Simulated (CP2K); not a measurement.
**Energy of MgBr₂ along an even scaling of the cell**

System: MgBr₂ (P-3m1, 3 atoms in the cell).
Method: Kohn-Sham DFT of a periodic cell, PBEsol, GTH-PBE with UZH-TZVP basis, no spin polarisation (CP2K 2026.2).

The 6 runs differ only in the geometry, by an even scaling of the cell at fixed fractional positions. The structure derives from an entry of the Crystallography Open Database.

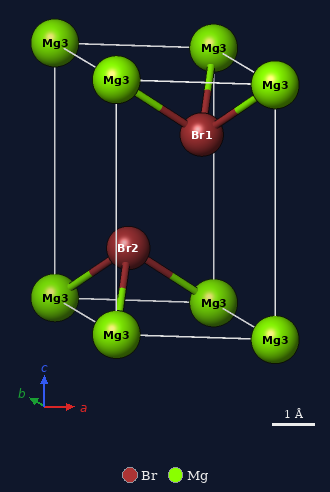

Figure 1. The structure of run 4 (ball-and-stick view of the cell of the calculation, seen slightly off an axis; atoms are numbered from 1 in the order of the input).

### Input of run 4
```
&GLOBAL
  PROJECT mgbr2_eos
  RUN_TYPE ENERGY_FORCE
  PRINT_LEVEL LOW
&END GLOBAL
&FORCE_EVAL
  METHOD QS
  STRESS_TENSOR ANALYTICAL
  &DFT
    BASIS_SET_FILE_NAME BASIS_MOLOPT_UZH
    POTENTIAL_FILE_NAME POTENTIAL_UZH
    WFN_RESTART_FILE_NAME previous-RESTART.kp
    &MGRID
      CUTOFF 1400
      REL_CUTOFF 60
      NGRIDS 5
    &END MGRID
    &QS
      METHOD GPW
      EPS_DEFAULT 1.0E-10
    &END QS
    &KPOINTS
      SCHEME MONKHORST-PACK 8 8 5
      GAMMA_CENTERED T
      SYMMETRY T
      SYMMETRY_BACKEND SPGLIB
    &END KPOINTS
    &SCF
      SCF_GUESS RESTART
      EPS_SCF 1.0E-6
      MAX_SCF 100
      ADDED_MOS 12
      CHOLESKY OFF
      EPS_EIGVAL 1.0E-7
      &DIAGONALIZATION ON
        ALGORITHM STANDARD
      &END DIAGONALIZATION
      &MIXING ON
        METHOD BROYDEN_MIXING
        ALPHA 0.4
        BETA 1.5
        NBUFFER 8
      &END MIXING
      &SMEAR ON
        METHOD FERMI_DIRAC
        ELECTRONIC_TEMPERATURE 580.23
      &END SMEAR
    &END SCF
    &XC
      &XC_FUNCTIONAL
        &GGA_X_PBE_SOL
        &END GGA_X_PBE_SOL
        &GGA_C_PBE_SOL
        &END GGA_C_PBE_SOL
      &END XC_FUNCTIONAL
    &END XC
    &PRINT
      &KPOINTS ON
      &END KPOINTS
      &MULLIKEN ON
      &END MULLIKEN
      &MO ON
        ENERGIES T
        OCCUPATION_NUMBERS T
        &EACH
          QS_SCF 0
        &END EACH
        ADD_LAST NUMERIC
      &END MO
    &END PRINT
  &END DFT
  &SUBSYS
    &CELL
      ABC 3.8352325234 3.8352325234 6.3014581618
      ALPHA_BETA_GAMMA 90.0000000000 90.0000000000 119.9999999999
      PERIODIC XYZ
    &END CELL
    &COORD
      Br  1.9176162619 1.1071362648 4.7260936214
      Br  -0.0000000002 2.2142725299 1.5753645405
      Mg  0.0000000000 0.0000000000 0.0000000000
    &END COORD
    &KIND Br
      BASIS_SET TZVP-MOLOPT-PBE-GTH-q7
      POTENTIAL GTH-PBE-q7
    &END KIND
    &KIND Mg
      BASIS_SET TZVP-MOLOPT-PBE-GTH-q10
      POTENTIAL GTH-PBE-q10
    &END KIND
    &PRINT
      &ATOMIC_COORDINATES ON
      &END ATOMIC_COORDINATES
      &CELL ON
      &END CELL
      &SYMMETRY ON
      &END SYMMETRY
    &END PRINT
  &END SUBSYS
  &PRINT
    &FORCES ON
    &END FORCES
    &STRESS_TENSOR ON
    &END STRESS_TENSOR
  &END PRINT
&END FORCE_EVAL
```

Command:
```bash
OMP_NUM_THREADS=1 cp2k.psmp -i mgbr2_eos.inp -o mgbr2_eos.out
```

Run 5 has the same physical settings and fractional positions; its lattice vectors (Å) are:
```
   3.860137    0.000000    0.000000
  -1.930069    3.342977    0.000000
   0.000000    0.000000    6.342378
```

### Results, with one run withheld

```tsv
run	volume per atom (Å³)	free energy per atom, from the lowest run given (meV)	pressure (GPa)	gap on the mesh (eV)
1	24.658	15.48	3.11	4.19
2	25.183	7.04	2.06	4.10
3	25.707	1.86	1.12	4.02
4	26.757	0.00	−0.49	3.86
5	27.281	?	?	?
6	27.806	7.61	−1.79	3.71
```

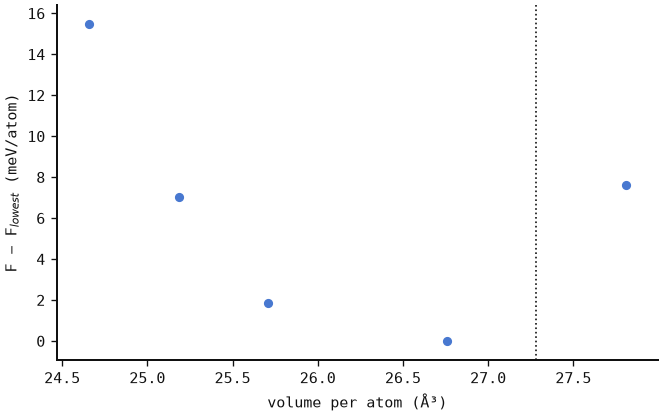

Figure 2. Free energy per atom of the runs given; the dotted line marks run 5.

Fit the runs given and predict run 5.

A cubic polynomial in V^(−2/3) (the Birch–Murnaghan form), fitted to the 5 runs given, misses them by under 0.01 meV per atom. With x = V^(−2/3) − 0.11400 Å⁻², it reads F = 0.34743 + 1420.1 x + 5.7172e+05 x² + 1.0195e+06 x³ (meV per atom). At run 5 it gives 2.74 meV per atom, and the run itself gives 2.75. The slope of the fit gives a pressure −dF/dV of −1.17 GPa there, and the run prints −1.17 GPa. The fit has its minimum at 26.412 Å³ per atom, where V d²F/dV² gives 38.9 GPa. Cell shape and fractional positions are held, so this is the stiffness under even scaling; the relaxed bulk modulus wasn't computed and can be far lower in a crystal of layers, chains or molecules like this one. The gap on the mesh goes, without turning, from 4.19 eV in run 1 to 3.71 eV in run 6; run 5 has 3.78 eV. These are gaps of this functional on this mesh, which can miss the band edges; they aren't the measured gap.

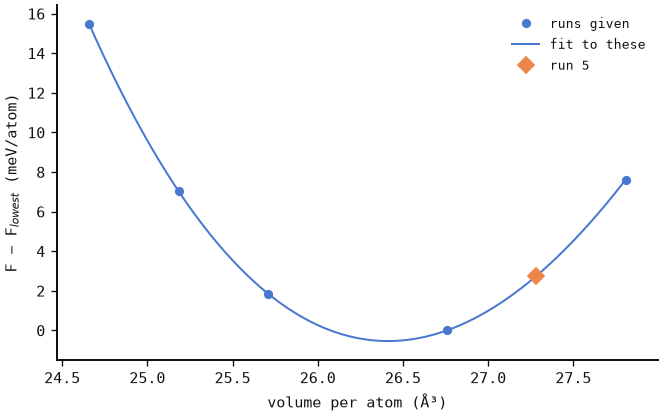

Figure 3. The fit and the withheld run.

### Some lines of the output (run 5)
```
[...]
 CELL| Volume [angstrom^3]:                                            81.844266
 CELL_REF| Volume [angstrom^3]:                                        81.844266
                        Smear method:                                FERMI_DIRAC
  Step     Update method      Time    Convergence         Total energy    Change
  Fermi energy:                                                 0.08895056063191
  Total energy:                                               -90.08675468633669
  Total energy (extrapolated to T->0):                        -90.08675468633658
 MO| E(Fermi):            0.088951 a.u.          2.420468 eV
 MO| Band gap:            0.235785 a.u.          6.416030 eV
 MO| Band gap:            0.239734 a.u.          6.523493 eV
```

Run times: 6 timed runs behind this (PBEsol single point; inputs of 3 atoms) took 36 to 48 s of wall time each (median 42 s), on one thread of Intel Xeon 6975P-C (Granite Rapids). The hosts were shared with other jobs, which can slow a run.
